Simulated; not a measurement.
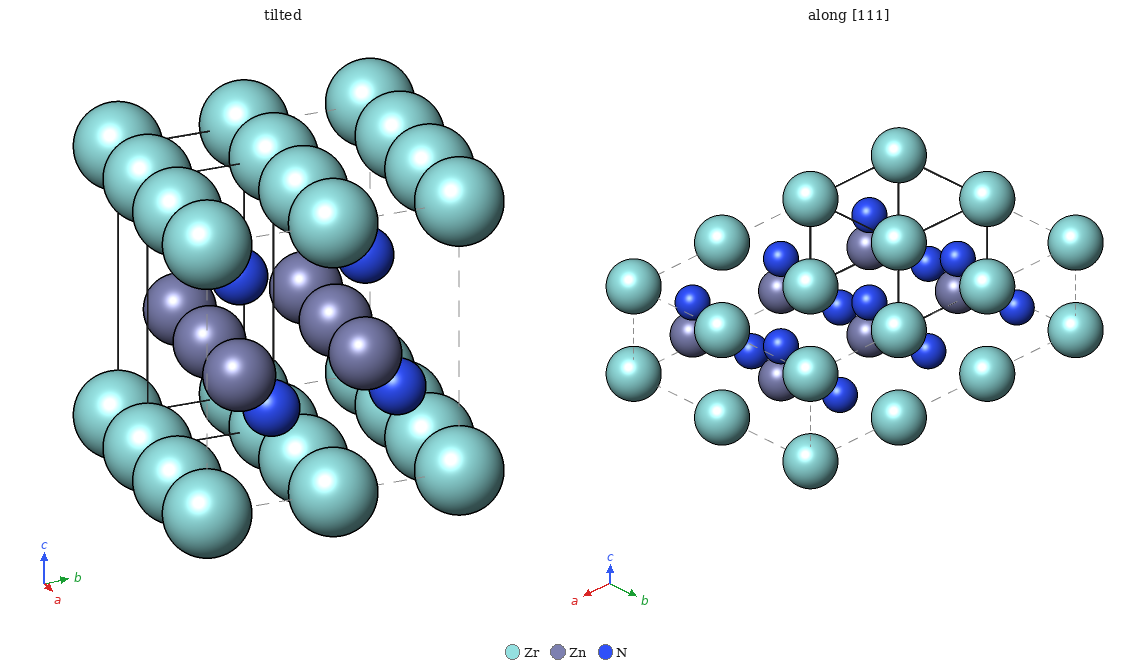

A spheres-only rendering, viewed slightly off an axis and along [111]. The drawing covers 3×2×1 cells, and the solid lines enclose one conventional unit cell. Cell: a = 3.183 Å, b = 3.183 Å, c = 5.282 Å, α = 90.00°, β = 90.00°, γ = 120.00°.

Notes on the structure:

This is ZrZnN2. The lattice is primitive hexagonal and the space group P3m1 (No. 156). Atoms per cell: 4 (1 Zr, 1 Zn, 2 N).

The structure comes from a structure listed in the Materials Project. The cell was then strained or its atoms displaced on purpose. It was the input of a calculation with the program.

At this level of theory the cell isn't at rest (compressed, at 5 GPa and force components up to 0.7 eV/Å), so its distances can differ from those at equilibrium, the more so the softer the solid.

Cost: the LDA single point behind this (4 atoms in its input) took 2 s (wall time) on one thread (processor not recorded). The program was a development build.
